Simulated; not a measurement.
Input file:

```
crystal:
  lattice:
    - [4.9394735693, 0.0, 0.0]
    - [0.0, 4.9394735693, 0.0]
    - [0.0, 0.0, 2.8372300053]
  atoms:
    - { symbol: Ta, position: [0.5, 0.5, 0.0] }
    - { symbol: Ta, position: [0.0, 0.0, 0.5] }
    - { symbol: O, position: [0.785276, 0.785276, 0.0] }
    - { symbol: O, position: [0.214724, 0.214724, 0.0] }
    - { symbol: O, position: [0.285276, 0.714724, 0.5] }
    - { symbol: O, position: [0.714724, 0.285276, 0.5] }
hamiltonian:
  xc: pbe
  pseudopotentials: { kind: paw }
kpoints:
  mp_grid: { grid: [6, 6, 9] }
scf:
  occupations: { method: fermi_dirac, width: 0.05 }
output:
  forces: true
  stress: true
  eigenvalues: true
  write_density: true
  write_potential: true
  elf: true
  volumetric_format: npy
```

Run with:

```sh
dft run input.yaml --threads 2 --pin off --max-ram 5120MiB --backend cpu --events-out ev --progress --plain --runs-dir out
```

Below, planes, directions and counts refer to the conventional cell (a = 4.94 Å, b = 4.94 Å, c = 2.84 Å, α = 90.00°, β = 90.00°, γ = 90.00°).

Space group P4₂/mnm; a cell that goes back to a database of computed crystals (as listed there, or changed since), not necessarily the ambient phase; computed pressure about 10 GPa in this cell.

Level of theory: Kohn-Sham DFT of a periodic cell, PBE, built-in PAW.

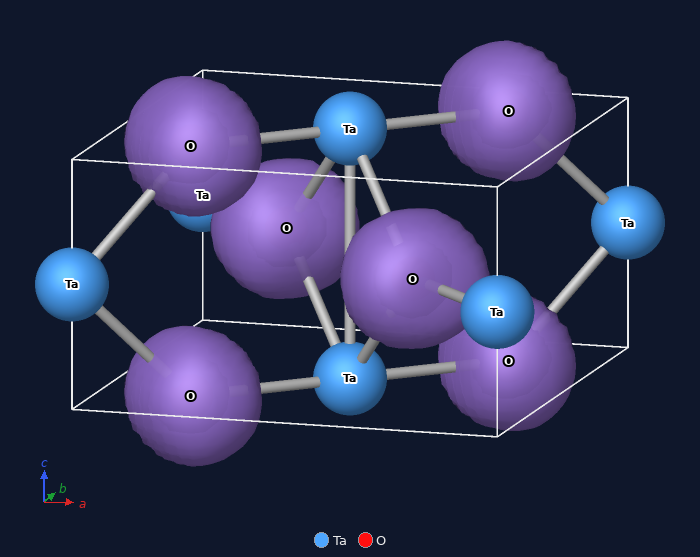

TaO2. Isosurface of the electron localisation function at 0.75 (purple), seen slightly off an axis. Only the valence region is drawn (cores and ρ < 0.01 e/Å³ removed). Sticks mark near contacts.

> What do the ELF domains correspond to?

The ELF exceeds this value in four regions wrapped around O (the valence shell of each), counted in one cell of 6 atoms. Regions shared between cells count once. Profiles from the grid: Ta–O (1.99 Å): the ELF peaks at about 0.85 in the valence shell of O, 0.6 Å from its nucleus, and drops to about 0.20 between the two atoms: no shared electron pair shows on this line. Ta–Ta (2.84 Å): the ELF is about 0.30 at the midpoint.

The PBE single point behind this (6 atoms in its input) took 4.3 s (wall time) on 2 threads of Arm Neoverse V1, with a peak memory of 0.38 GiB. The host was shared, so the time is rough. The program was a development build.
